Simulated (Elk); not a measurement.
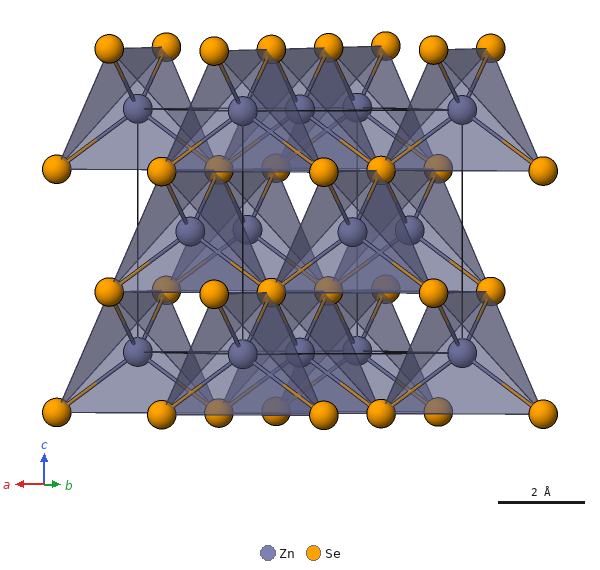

*The structure as given in the input (polyhedral view of the cell 4 times as large as that of the calculation, set on its symmetry axes, seen at an oblique angle; polyhedra are completed across the faces of the cell).*

# Run report: ZnSe, single-point calculation

System: ZnSe (F-43m, 2 atoms in the cell).
Method: DFT, PBEsol, all-electron APW+lo, Dirac cores, scalar-relativistic bands; ground state (Elk 11.2.3 (patched build)).

The structure derives from an entry of the Crystallography Open Database.

Input file (elk.in)
```
tasks
  0

xctype
  22

rgkmax
  7.5

gmaxvr
  14.0

lmaxapw
  9

lmaxo
  7

lmaxi
  2

nrmtscf
  1.5

lradstp
  4

nempty
  5

epspot
  1e-06

epsengy
  0.0001

maxscl
  60

swidth
  0.001

sppath
  './'

avec
  0.00000000000 5.35510589196 5.35510589196
  5.35510589196 0.00000000000 5.35510589196
  5.35510589196 5.35510589196 0.00000000000

atoms
  2
  'Zn.in'
  1
  0.000000000000 0.000000000000 0.000000000000   0.000 0.000 0.000
  'Se.in'
  1
  0.750000000000 0.750000000000 0.750000000000   0.000 0.000 0.000

ngridk
  0 0 0
```

Launched with:
```bash
OMP_NUM_THREADS=1 elk
```

Standard output
```
┌─────────────────────────────────┐
│ Elk code version 11.2.3 started │
└─────────────────────────────────┘

Error(readinput): invalid ngridk : 0 0 0
```

Outcome

- outcome: refused by the program
- space group (tolerance 0.01 Å): F-43m (216)
- hardware: 1 thread of Arm Neoverse V1, 24 GiB of memory available, shared host

Diagnosis

Some settings of this run were drawn to be unusual or wrong. The program refused the input: “Error(readinput): invalid ngridk : 0 0 0”

Timing: the Elk run behind this (2 atoms in its input) lasted 0.02 s of wall time on one thread of Arm Neoverse V1. The machine was shared, so the time is rough.
